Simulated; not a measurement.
# Sr: nudged elastic band

System: Sr (defect cell, 19 atoms in the cell).
Method: DFT PBE, scalar-relativistic, plane waves, PAW.

The structure derives from an entry of the Crystallography Open Database. It belongs to a series of runs on one base structure; here: band between the two ends.

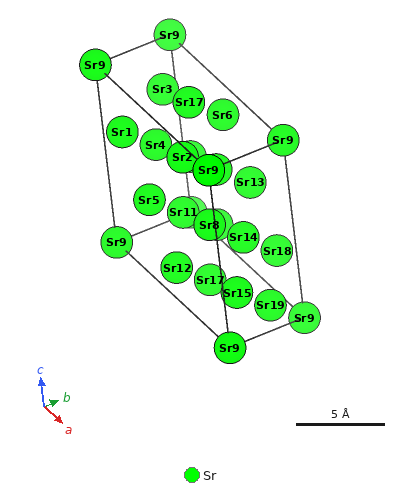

*The starting structure (spheres-only view of the cell of the calculation, seen slightly off an axis; atoms are numbered from 1 in the order of the input).*

Input
```yaml
crystal:
  lattice:
    - [9.0384602919, 3.0128200973, 6.0256401946]
    - [-9.0384602919, -3.0128200973, 6.0256401946]
    - [3.0128200973, -9.0384602919, -6.0256401946]
  atoms:
    - { symbol: Sr, position: [0.1494064127, 0.0511976052, 0.7006040179] }
    - { symbol: Sr, position: [0.6013930446, 0.2021157217, 0.8008768475] }
    - { symbol: Sr, position: [0.0987611258, 0.6994838029, 0.8008768475] }
    - { symbol: Sr, position: [0.1978842783, 0.3987611258, 0.5992773229] }
    - { symbol: Sr, position: [0.3, 0.1, 0.4] }
    - { symbol: Sr, position: [0.55, 0.85, 0.9] }
    - { symbol: Sr, position: [0.6476047276, 0.552279785, 0.6998845127] }
    - { symbol: Sr, position: [0.7511976052, 0.2505935873, 0.5017911925] }
    - { symbol: Sr, position: [0.0012388742, 0.0005161971, -0.0008768475] }
    - { symbol: Sr, position: [0.252279785, 0.7523952724, 0.5046750574] }
    - { symbol: Sr, position: [0.3488023948, 0.4494064127, 0.2982088075] }
    - { symbol: Sr, position: [0.4523952724, 0.147720215, 0.1001154873] }
    - { symbol: Sr, position: [0.7005161971, 0.9013930446, 0.5992773229] }
    - { symbol: Sr, position: [0.8, 0.6, 0.4] }
    - { symbol: Sr, position: [0.9021157217, 0.3012388742, 0.2007226771] }
    - { symbol: Sr, position: [0.3994838029, 0.7986069554, 0.2007226771] }
    - { symbol: Sr, position: [0.4986069554, 0.4978842783, 0.9991231525] }
    - { symbol: Sr, position: [0.847720215, 0.9476047276, 0.2953249426] }
    - { symbol: Sr, position: [0.9505935873, 0.6488023948, 0.0993959821] }
basis:
  ecutwfc: 420
kpoints:
  mp_grid: { grid: [4, 4, 4] }
hamiltonian:
  xc: pbe
scf:
  occupations: { method: gaussian, width: 0.1 }
output:
  forces: true
neb:
  images: 7
  f_tol: 0.05
  max_iterations: 5
  order_check: false
  final_atoms:
    - { symbol: Sr, position: [0.050593068, 0.3487989695, 0.8993920375] }
    - { symbol: Sr, position: [0.5986020204, 0.1978847906, 0.7991206192] }
    - { symbol: Sr, position: [0.1012358287, 0.7005185988, 0.7991206192] }
    - { symbol: Sr, position: [0.1987641713, 0.3994814012, 0.6008793808] }
    - { symbol: Sr, position: [0.2978847906, 0.0987641713, 0.3992827702] }
    - { symbol: Sr, position: [0.5523914174, 0.8477199865, 0.900111404] }
    - { symbol: Sr, position: [0.65, 0.55, 0.7] }
    - { symbol: Sr, position: [0.7476085826, 0.2522800135, 0.499888596] }
    - { symbol: Sr, position: [0.0021152094, 0.0012358287, 0.0007172298] }
    - { symbol: Sr, position: [0.249406932, 0.7512010305, 0.5006079625] }
    - { symbol: Sr, position: [0.3522800135, 0.4523914174, 0.3046714309] }
    - { symbol: Sr, position: [0.4487989695, 0.149406932, 0.0982059015] }
    - { symbol: Sr, position: [0.7013979796, 0.9021152094, 0.6008793808] }
    - { symbol: Sr, position: [0.8005185988, 0.6013979796, 0.3992827702] }
    - { symbol: Sr, position: [0.9, 0.3, 0.2] }
    - { symbol: Sr, position: [0.4, 0.8, 0.2] }
    - { symbol: Sr, position: [0.4994814012, 0.4986020204, 1.0007172298] }
    - { symbol: Sr, position: [0.8512010305, 0.950593068, 0.3017940985] }
    - { symbol: Sr, position: [0.9477199865, 0.6476085826, 0.0953285691] }
```

Run on 4 threads of Arm Neoverse N1, 24 GiB of memory available, shared host.

Launched with:
```bash
dft run input.yaml --threads 4 --pin off --max-ram 9216MiB --backend cpu --events-out ev --progress --plain --runs-dir out
```

Output
```
Warning: neb: disabling space-group detection — the band's intermediate images generally break the endpoint symmetry, so no spatial operation reduces the k-mesh or symmetrises the density, except that a semilocal band can use its path's symmetry ahead of convergence; time reversal is kept, so that k and −k are solved as one point where they differ and the mesh holds both, and exact exchange and, on two spinor components, a DFT+U term hold to it where the run has them: on two components no moment then forms, and a state that bears one, which a typed moment (crystal.atoms[].spin; refused beside efield: under a hybrid functional) reaches, can lie lower, under hf by electronvolts; crystal.symmetry.detect: false (a key that needs symmetry detection or time reversal refuses this as the deck is read) with time_reversal: false beside it drops time reversal too
Engine: dft, aarch64-unknown-linux-gnu
Pseudopotentials: kind: paw
Pseudopotential: Sr, paw, valence charge 10, recommended cutoff 420 eV (normal), Sr.paw
Functional definition: PBE
  parameter kappa = 0.804
  parameter beta = 0.06672455060314922
  exchange = pbe_x(kappa = kappa, mu = beta*pi^2/3)
  correlation = pbe_c(beta = beta)
Error: memory limit exceeded: the `cold-start seed` phase of `band image` needs 12.40 GiB against the run's memory maximum of 9.00 GiB; largest carriers: other images' states 10.49 GiB, wavefunctions 1.31 GiB, unmodelled-tail allowance 0.36 GiB, ion tables 0.11 GiB, plane-wave basis 0.07 GiB; this run sums exchange and correlation above basis.xc_grid: 1 (its plan line states the level, which a resume's fixed deck keeps): xc box scratch, where this phase holds it, is freed by typing basis.xc_grid: 1 where that is served, the dense box, on which forces and the stress change with where the atoms sit on the grid; above 1 it holds sets of fields, each of the dense FFT grid's size, one where xc_sum_sets_ram_shed is told, and more where that grid is small for the threads, which a lower --threads can ease, or where more sets divide its points along the first axis more evenly among the threads; basis.xc_grid: 2 can take less where it holds more than four sets; beside a kernel that the sum folds it holds no such fields, which stand under nonlocal-correlation fold; on files that bring a core charge a lower level frees more under converged xc re-evaluation or converged xc re-evaluation excess, where this phase holds it, and far more under ion tables or, behind the SCF, source scf tables, which hold that charge on the exchange–correlation grid, the cube of the level in points for each point of the dense grid (where the key is left out runs that use forces, runs that use the stress, dielectric runs by a finite field, finite-displacement phonons, runs of phonons.displacement_patterns under a GGA or a meta-GGA, phonons by method: dfpt, dielectric runs by the response, runs on support functions, runs on PAW files under a meta-GGA or a hybrid on one, runs at kind: all_electron or under a hybrid on a GGA, runs under a text's formulas of a gradient, and runs on PAW files that evaluate rPW86 or Becke's exchange or LYP's correlation can take a finer level, which can go by the root key accuracy; a number is taken as typed; a frozen pass over a finer state takes that state's level too); a lower level also moves a phonon response's frequencies, a U that a linear-response series measures and a field's Born charges, by the response (dielectric, § Limitations, in the input reference) or by a finite field; with basis.ecutrho_ratio left out a phonons.method: dfpt run under a GGA can take a denser grid at level 1, and more memory; under checkpoint.post_process_only, output.atomic_orbital_hamiltonian's pass stands at its saved state's level: that level is lowered only in the run that saves the state, and a lower --threads takes less chiefly on a dense grid that is small for the threads; a later phase of this entry needs more than this one; a band keeps every image's converged state in memory, so fewer neb.images hold less (not on a resume, whose deck is fixed); wavefunction blocks cannot be spilled: a `neb` calculation is not among those that spill (`scf`, `evaluate`, and `md` and `relax` at a fixed cell)
with nothing else changed it takes a maximum of at least 12.41 GiB, with nothing to spare, and 13.65 GiB leaves up to a tenth: --max-ram 13.65GiB where that set the maximum, else more of the term that did, and with no share typed, where 13.65 GiB is over 0.88 of the host's memory or its container's limit, a share of 0.88 or more that holds the maximum too (--max-ram-frac F), where one does; The budget is ten elevenths of this run's memory maximum, which was set by `override`, `--max-ram`. Only more of that lifts it, as far as the next of its terms, where there is one: `probe`, the memory found free on the host or within its container's limit (plus what this process already holds); `hard-limit-fraction`, `--max-ram-frac`'s share of the host's memory or its container's limit, at most the whole. Or run on fewer --threads (every phase holds memory for each worker), or reduce the deck (k-points, bands, cutoff, basis.xc_grid; a resume cannot: its deck is fixed); --dry-run prints the memory plan (there is none under scf.eigensolver.kind: dense, nor of a phonons: deck that is refused for the q-mesh of its integrals; under relax.cell it leaves out what runs after the relaxation; the manual's page Python interface lists what else it leaves out, under The engine at run.memory_plan())
```

Outcome

```csv
quantity,value
outcome,refused by the program
```

Diagnosis

The program refused the input: “memory limit exceeded: the `cold-start seed` phase of `band image` needs 12.40 GiB against the run's memory maximum of 9.00 GiB; largest carriers: other images' states 10.49 GiB, wavefunctions 1.31 GiB, unmodelled-tail allowance 0.36 GiB, ion tables 0.11 GiB, plane-wave basis 0.07 GiB …”

The PBE path search behind this (19 atoms in its input) lasted 5.9 s of wall time on 4 threads of Arm Neoverse N1. The machine was shared with other jobs. The program was a development build.
